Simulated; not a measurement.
System: HfZr8S18 (cell with a defect).

```xyz
27
Lattice="5.5278 -3.1915 6.7579 0.0000 6.3830 6.7579 -5.5278 -3.1915 6.7579" Properties=species:S:1:pos:R:3 pbc="T T T"
Hf   -1.8439   -3.1916    6.7608
Zr   -3.6850   -0.0035    6.7613
Zr    1.8380    3.1907   13.5162
Zr    0.0003   -6.3823   13.5146
Zr   -0.0018   -0.0028    6.7572
Zr   -0.0030    0.0012   13.5132
Zr   -1.8441    3.1902    6.7641
Zr   -1.8445   -3.1909   13.5114
Zr   -3.6858    0.0038   13.5142
S     0.0013   -2.1279   12.0679
S    -1.8442    1.0808   12.0719
S    -1.8449    1.0640    5.3136
S     1.8388    1.0644    5.3098
S     1.8425    1.0624   12.0707
S    -3.6722   -2.1355    5.3156
S    -0.0154   -2.1365    5.3144
S    -0.0038    4.2540    5.3121
S     3.6831   -2.1301    5.3093
S    -1.8432   -1.0805    8.2036
S     1.8382   -1.0654   14.9650
S     1.8420   -1.0638    8.2034
S    -0.0038   -4.2556   14.9621
S     0.0009    2.1257    8.2063
S    -0.0150    2.1346   14.9596
S     3.6838    2.1301   14.9644
S    -1.8448   -1.0639   14.9600
S    -3.6732    2.1349   14.9600
```

The calculation used an electronic-structure code, DFT PBE, scalar-relativistic, plane waves, PAW.

Q: What will maps of the valence pseudo-density and electron localisation function show?

A: Hf–S (2.56 Å): ρ is about 0.45 e/Å³ halfway; the ELF peaks at about 0.85 in the valence shell of S, 0.9 Å from its nucleus, and is about 0.40 at the midpoint.
Zr–S (2.57 Å): the density is about 0.43 e/Å³ at the midpoint; the ELF peaks at about 0.85 in the valence shell of S, 0.9 Å from its nucleus, and is about 0.40 at the midpoint.

Q: Metal or insulator at this level of theory?

A: It is gapped, with a Kohn–Sham gap of 1.2 eV at the computed k-points (the band edges may lie off the mesh, which would make the gap smaller).

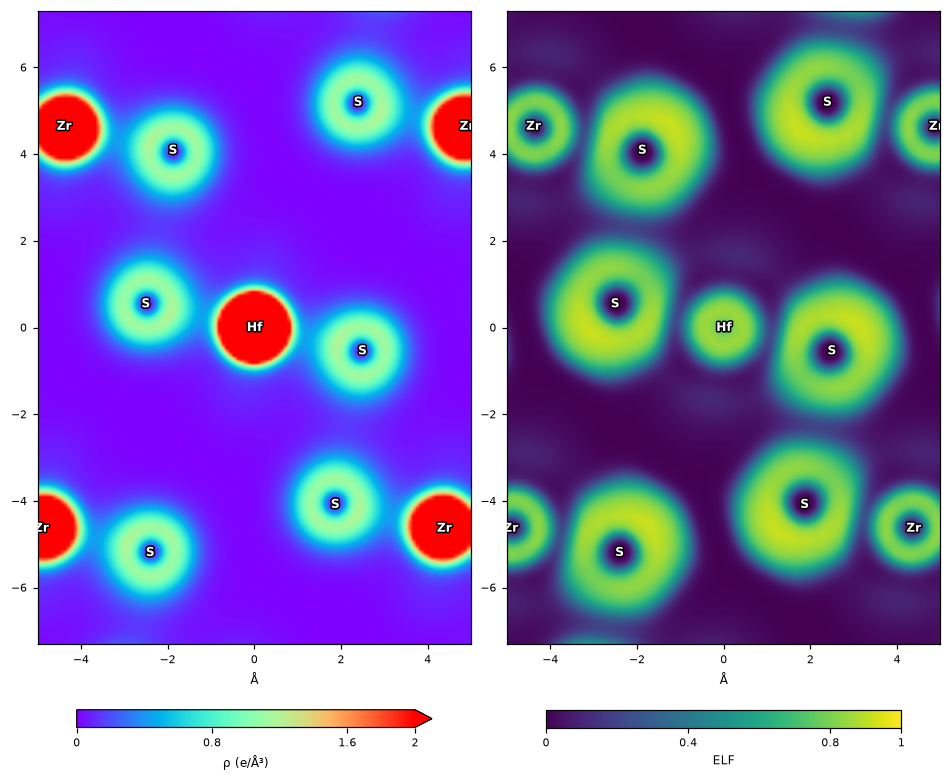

Computed valence pseudo-density and electron localisation function on the (101̄) plane of the calculation cell, in this order. 

Core electrons are frozen (PAW), and the valence fields are smoothed inside the atomic spheres.

Time and hardware: the PBE relaxation behind this (27 atoms in its input) needed 2 min of wall time on 4 threads of Arm Neoverse V1, with a peak memory of 2.1 GiB. Command: `dft run input.yaml --threads 4 --pin off --max-ram 10240MiB --backend cpu --events-out ev --progress --plain --runs-dir out`. The host was shared with other jobs. The program was a development build.
